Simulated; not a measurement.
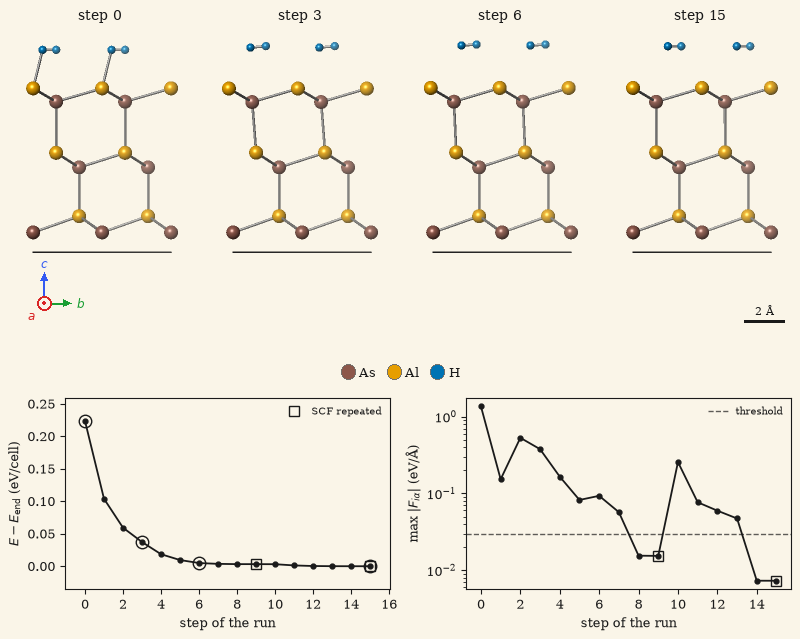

Frames of a constrained relaxation of a slab of composition Al3As3H2 (cut from the F-43m phase), marked on the history of the run. Style: ball-and-stick. Shown: the 1 × 2 repeat of the cell, outlined in the plane, without the vacuum, along the a axis.

Case: H2 put at a bridge As-As site. The slab is the (1 1 1) face of AlAs with H2 on it. 3 atoms are held fixed.

Method: DFT PBEsol, scalar-relativistic, plane waves, PAW. Set-up: plane-wave cutoff 420 eV; k-point mesh 9 × 9 × 1; occupations gaussian; smearing width 0.05 eV; no spin polarisation; dipole correction; atoms relaxed in a fixed cell; force threshold 0.03 eV/Å; at most 70 steps.

**Describe the path.**

The energy falls by 0.224 eV per cell of the calculation in 13 accepted moves (15 points after the start). Largest force component left free by the constraints: 1.4 eV/Å at the start, 0.0073 eV/Å at the end. 2 steps only repeated the SCF at the same geometry. The forces were under the threshold at step 8 (counted from 0), but the run went on from there. An H atom moves most: 1.42 Å at 83° to the normal (+c side). By element the largest moves are H 1.42 Å, Al 0.03 Å, As 0.02 Å. The cell doesn't change. Some distances before and after: Al–H 2.020 → 2.747 Å, Al–As 2.578 → 2.547 Å, H–H 0.750 → 0.778 Å, Al–As 2.430 → 2.439 Å. Cost: 3.2 min on 4 threads of Intel(R) Xeon(R) Platinum 8259CL CPU @ 2.50GHz (Skylake/Cascade Lake) (shared host), peak memory 1.1 GiB. From step 0 to 3: an H atom moves most (0.53 Å), energy −0.186 eV per cell of the calculation. From step 3 to 6: an H atom moves most (0.58 Å), energy −32.4 meV per cell of the calculation. From step 6 to 15: an H atom moves most (0.50 Å), energy −4.9 meV per cell of the calculation.

| step | E − E(0), meV/atom | largest force component, eV/Å | note |
| --- | --- | --- | --- |
| 0 | 0.00 | 1.3569 |  |
| 1 | -14.97 | 0.1530 |  |
| 2 | -20.54 | 0.5300 |  |
| 3 | -23.29 | 0.3772 |  |
| 4 | -25.64 | 0.1655 |  |
| 5 | -26.76 | 0.0823 |  |
| 6 | -27.34 | 0.0931 |  |
| 7 | -27.50 | 0.0571 |  |
| 8 | -27.55 | 0.0155 |  |
| 9 | -27.55 | 0.0154 | same geometry, SCF repeated |
| 10 | -27.56 | 0.2561 |  |
| 11 | -27.80 | 0.0768 |  |
| 12 | -27.91 | 0.0597 |  |
| 13 | -27.94 | 0.0472 |  |
| 14 | -27.95 | 0.0073 |  |
| 15 | -27.95 | 0.0073 | same geometry, SCF repeated |

Limits of the set-up: the periodic images lie only 4.0 Å apart, so the values are limited by the cell's size.
